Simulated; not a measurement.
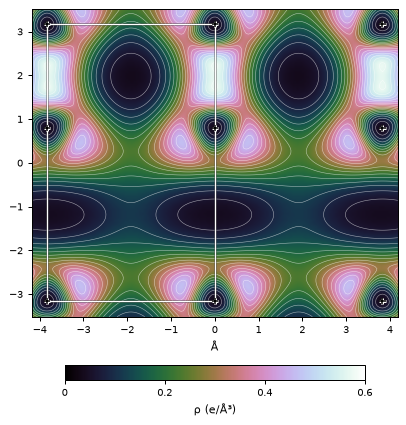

The valence pseudo-density on a plane through atoms (crosses mark nuclei in the plane).

Theory: Kohn-Sham DFT of a periodic cell, HSE06 form with a typed share of exact exchange, built-in PAW.

Candidates:
A. BRh, a = 3.38 Å, b = 3.38 Å, c = 4.10 Å, α = 90.00°, β = 90.00°, γ = 120.00°. Space group P6₃/mmc; a cell that goes back to a database of computed crystals (as listed there, or changed since), not necessarily the ambient phase; computed pressure about −2 GPa in this cell.
B. AlN, a = 3.31 Å, b = 3.31 Å, c = 4.19 Å, α = 90.00°, β = 90.00°, γ = 120.00°. Space group P6₃/mmc; a cell that goes back to a database of computed crystals (as listed there, or changed since), not necessarily the ambient phase.
C. Si, a = 3.83 Å, b = 3.83 Å, c = 6.33 Å, α = 90.00°, β = 90.00°, γ = 120.00°. Space group P6₃/mmc; a cell that goes back to a database of computed crystals (as listed there, or changed since), not necessarily the ambient phase.

Q: Which system is this?

A: Candidate C: Si on the (100) plane of the conventional cell, which holds Si. Si–Si (2.37 Å): the density is about 0.57 e/Å³ at the midpoint.

Cost: 3 timed runs behind this (inputs of 4 atoms) needed 9.9 to 20 s of wall time each, on 2 threads of Intel Xeon at 2.7 GHz. Launch command: `dft run input.yaml --threads 2 --pin off --max-ram 5632MiB --backend cpu --events-out ev --progress --plain --runs-dir out`. The hosts were shared, so the times are rough. The program was a development build.
